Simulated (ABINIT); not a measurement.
Run report: MgI$_{2}$, optical-spectrum calculation (part 1 of 2)

System: MgI$_{2}$ (3 atoms in the cell).
Method: Kohn-Sham DFT of a periodic cell, PBE, PseudoDojo NC SR PBE v0.4.1 standard, no spin polarisation (ABINIT 10.8.3).

The structure derives from an entry of the Crystallography Open Database.

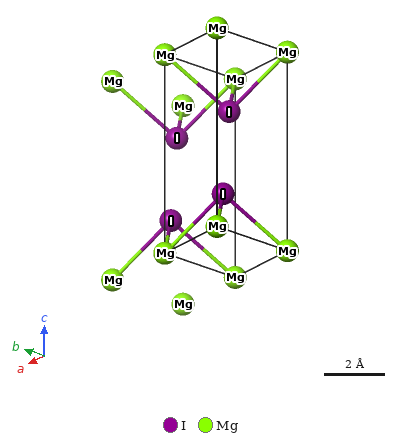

**Figure 1.** The structure (ball-and-stick view of the cell of the calculation, repeated 2 × 1 × 1, seen at an oblique angle). An atom can appear more than once, as a periodic image.

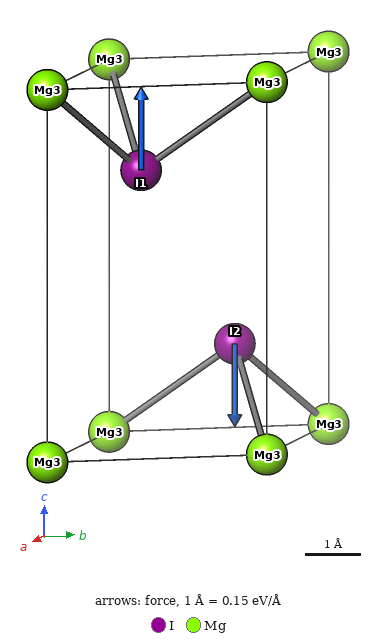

**Figure 2.** Forces on the atoms as blue arrows (ball-and-stick view of the cell of the calculation, seen slightly off an axis; atoms are numbered from 1 in the order of the input). The largest act on I1, I2 (0.23 eV/Å). The geometry is not a stationary point of this energy.

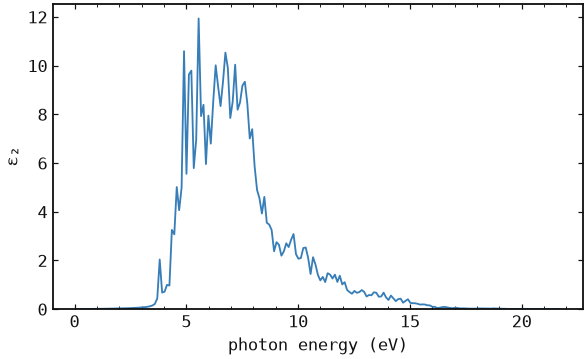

**Figure 3.** Imaginary part of the dielectric function (first component that the program prints). The highest peak, 11.9, lies at 5.55 eV.

The input and output of the run follow.

## The input
```
# Datasets
ndtset 3

# Pseudopotentials
pp_dirpath "./"
pseudos "I.upf, Mg.upf"

# Structure
acell 7.823466156 7.823466156 13.0013157374
rprim
     1.0000000000     0.0000000000     0.0000000000
    -0.5000000000     0.8660254038     0.0000000000
     0.0000000000     0.0000000000     1.0000000000
ntypat 2
znucl 53 12
natom 3
typat 1 1 2
xred
            2/3            1/3            3/4
            1/3            2/3            1/4
            0.0            0.0            0.0

# Plane-wave basis
ecut 1088.455450 eV

# k points
ngkpt 8 8 4
nshiftk 1
shiftk 0.0 0.0 0.5
istwfk *1

# Exchange and correlation
ixc 11

# Bands and occupations
occopt 1

# SCF cycle
nstep 80
diemac 6.0

# Output
iomode 3
prteig 0
prtebands 0

# Dataset 1: ground state
nband1 12
tolvrs1 1.0e-12
prtden1 1
prtwf1 0
kptopt1 1

# Dataset 2: empty bands at fixed density
iscf2 -2
getden2 1
nband2 24
nbdbuf2 4
tolwfr2 1.0e-12
nstep2 120
prtden2 0
kptopt2 1

# Dataset 3: wave functions and velocity matrix elements in the full zone
optdriver3 8
wfk_task3 "wfk_optics_fullbz"
getwfk3 2
nband3 20
kptopt3 1
prtevk3 1
inclvkb3 2
```

## File optic.abi
```
&FILES
 ddkfile_1 = 'runo_DS3_1_EVK.nc',
 ddkfile_2 = 'runo_DS3_2_EVK.nc',
 ddkfile_3 = 'runo_DS3_3_EVK.nc',
 wfkfile = 'runo_DS3_WFK.nc'
/
&PARAMETERS
 broadening = 0.001837,
 domega = 0.002,
 maxomega = 0.8,
 scissor = 0.000000,
 tolerance = 0.002
/
&COMPUTATIONS
 num_lin_comp = 2,
 lin_comp = 11,33,
 num_nonlin_comp = 0
/
```

Command:
```bash
abinit run.abi > log 2>&1
optic optic.abi > optic.log 2>&1
```

## What the program printed
```
.Version 10.8.3 of ABINIT
 DATASET    1 : space group P-3 m 1 (#164); Bravais hP (primitive hexag.)
================================================================================
 Values of the parameters that define the memory need for DATASET  1.
     intxc =       0    ionmov =       0      iscf =       7    lmnmax =       6
     lnmax =       6     mgfft =      80  mpssoang =       3    mqgrid =    3702
     natom =       3  nloc_mem =       1    nspden =       1   nspinor =       1
    nsppol =       1      nsym =      12    n1xccc =    2501    ntypat =       2
    occopt =       1   xclevel =       2
       mpw =        8348          nfft =      184320          nkpt =          30
================================================================================
================================================================================

 DATASET    2 : space group P-3 m 1 (#164); Bravais hP (primitive hexag.)
================================================================================
 Values of the parameters that define the memory need for DATASET  2.
     intxc =       0    ionmov =       0      iscf =      -2    lmnmax =       6
     lnmax =       6     mgfft =      80  mpssoang =       3    mqgrid =    3702
     natom =       3  nloc_mem =       1    nspden =       1   nspinor =       1
    nsppol =       1      nsym =      12    n1xccc =    2501    ntypat =       2
    occopt =       1   xclevel =       2
       mpw =        8348          nfft =      184320          nkpt =          30
================================================================================
================================================================================

 DATASET    3 : space group P-3 m 1 (#164); Bravais hP (primitive hexag.)
================================================================================
 Values of the parameters that define the memory need for DATASET  3.
     intxc =       0    ionmov =       0      iscf =       7    lmnmax =       6
     lnmax =       6     mgfft =      80  mpssoang =       3    mqgrid =    3702
     natom =       3  nloc_mem =       1    nspden =       1   nspinor =       1
    nsppol =       1      nsym =      12    n1xccc =    2501    ntypat =       2
    occopt =       1   xclevel =       2
       mpw =        8348          nfft =      184320          nkpt =          30
================================================================================
================================================================================

--------------------------------------------------------------------------------
------------- Echo of variables that govern the present computation ------------
--------------------------------------------------------------------------------
 -outvars: echo values of preprocessed input variables --------
            acell      7.8234661560E+00  7.8234661560E+00  1.3001315737E+01 Bohr
              amu      1.26904470E+02  2.43050000E+01
           diemac      6.00000000E+00
             ecut      4.00000000E+01 Hartree
           getden1          0
           getden2          1
           getden3          0
           getwfk1          0
           getwfk2          0
           getwfk3          2
             iscf1          7
             iscf2         -2
             iscf3          7
              ixc          11
           jdtset        1    2    3
         kptrlatt        8    0    0      0    8    0      0    0    4
          kptrlen      5.20052629E+01
            natom           3
            nband1         12
            nband2         24
            nband3         20
           nbdbuf1          0
           nbdbuf2          4
           nbdbuf3          0
           ndtset           3
            ngfft          48      48      80
             nkpt          30
            nstep1         80
            nstep2        120
            nstep3         80
             nsym          12
           ntypat           2
        optdriver1          0
        optdriver2          0
        optdriver3          8
           prtden1          1
           prtden2          0
           prtden3          1
        prtebands           0
           prteig           0
           prtevk1          0
           prtevk2          0
           prtevk3          1
            prtwf1          0
            prtwf2          1
            prtwf3          1
            rprim      1.0000000000E+00  0.0000000000E+00  0.0000000000E+00
                      -5.0000000000E-01  8.6602540380E-01  0.0000000000E+00
                       0.0000000000E+00  0.0000000000E+00  1.0000000000E+00
           shiftk      0.00000000E+00  0.00000000E+00  5.00000000E-01
          spgroup         164
           tolvrs1     1.00000000E-12
           tolvrs2     0.00000000E+00
           tolvrs3     0.00000000E+00
           tolwfr1     0.00000000E+00
           tolwfr2     1.00000000E-12
           tolwfr3     0.00000000E+00
            typat      1  1  2
         wfk_task1          0
         wfk_task2          0
         wfk_task3          7
           xangst      2.0699999986E+00  1.1951150564E+00  5.1599999965E+00
                       6.9142978109E-18  2.3902301129E+00  1.7199999988E+00
                       0.0000000000E+00  0.0000000000E+00  0.0000000000E+00
            xcart      3.9117330780E+00  2.2584401456E+00  9.7509868031E+00
                       1.3066129216E-17  4.5168802912E+00  3.2503289344E+00
                       0.0000000000E+00  0.0000000000E+00  0.0000000000E+00
             xred      6.6666666667E-01  3.3333333333E-01  7.5000000000E-01
                       3.3333333333E-01  6.6666666667E-01  2.5000000000E-01
                       0.0000000000E+00  0.0000000000E+00  0.0000000000E+00
            znucl       53.00000   12.00000

================================================================================

 chkinp: Checking input parameters for consistency, jdtset=   1.

 chkinp: Checking input parameters for consistency, jdtset=   2.

 chkinp: Checking input parameters for consistency, jdtset=   3.

================================================================================
== DATASET  1 ==================================================================

--- !DatasetInfo
iteration_state: {dtset: 1, }
dimensions: {natom: 3, nkpt: 30, mband: 12, nsppol: 1, nspinor: 1, nspden: 1, mpw: 8348, }
cutoff_energies: {ecut:  40.0, pawecutdg:  -1.0, }
electrons: {nelect:   2.40000000E+01, charge:   0.00000000E+00, occopt:   1.00000000E+00, tsmear:   1.00000000E-02, }
meta: {optdriver: 0, ionmov: 0, optcell: 0, iscf: 7, paral_kgb: 0, }
...

 Exchange-correlation functional for the present dataset will be:
  GGA: Perdew-Burke-Ernzerhof functional - ixc=11
  J.P.Perdew, K.Burke, M.Ernzerhof, PRL 77, 3865 (1996)

 Real(R)+Recip(G) space primitive vectors, cartesian coordinates (Bohr,Bohr^-1):
 R(1)=  7.8234662  0.0000000  0.0000000  G(1)=  0.1278206  0.0737972  0.0000000
 R(2)= -3.9117331  6.7753204  0.0000000  G(2)=  0.0000000  0.1475945  0.0000000
 R(3)=  0.0000000  0.0000000 13.0013157  G(3)=  0.0000000  0.0000000  0.0769153
 Unit cell volume ucvol=  6.8915411E+02 bohr^3
 Angles (23,13,12)=  9.00000000E+01  9.00000000E+01  1.20000000E+02 degrees

 getcut: wavevector=  0.0000  0.0000  0.0000  ngfft=  48  48  80
         ecut(hartree)=     40.000   => boxcut(ratio)=   2.15500

--- Pseudopotential description ------------------------------------------------
- pspini: atom type   1  psp file is ./I.upf
  53.00000   7.00000  171031                  znucl, zion, pspdat
12 -101130 2 -1 1196                          pspcod,pspxc,lmax,lloc,mmax
     nproj     2     2     2

- pspini: atom type   2  psp file is ./Mg.upf
  12.00000  10.00000  171031                  znucl, zion, pspdat
12 -101130 1 -1 1510                          pspcod,pspxc,lmax,lloc,mmax
     nproj     2     2     0

   1.14168164E+03                                ecore*ucvol(ha*bohr**3)
--------------------------------------------------------------------------------

================================================================================

--- !BeginCycle
iteration_state: {dtset: 1, }
solver: {iscf: 7, nstep: 80, nline: 4, wfoptalg: 0, }
tolerances: {tolvrs: 1.00E-12, }
...
```

Run time: the ABINIT run behind this (3 atoms in its input) took 5.6 min (wall time) on one thread of Intel Xeon Platinum 8259CL (Skylake/Cascade Lake). The host was shared with other jobs.
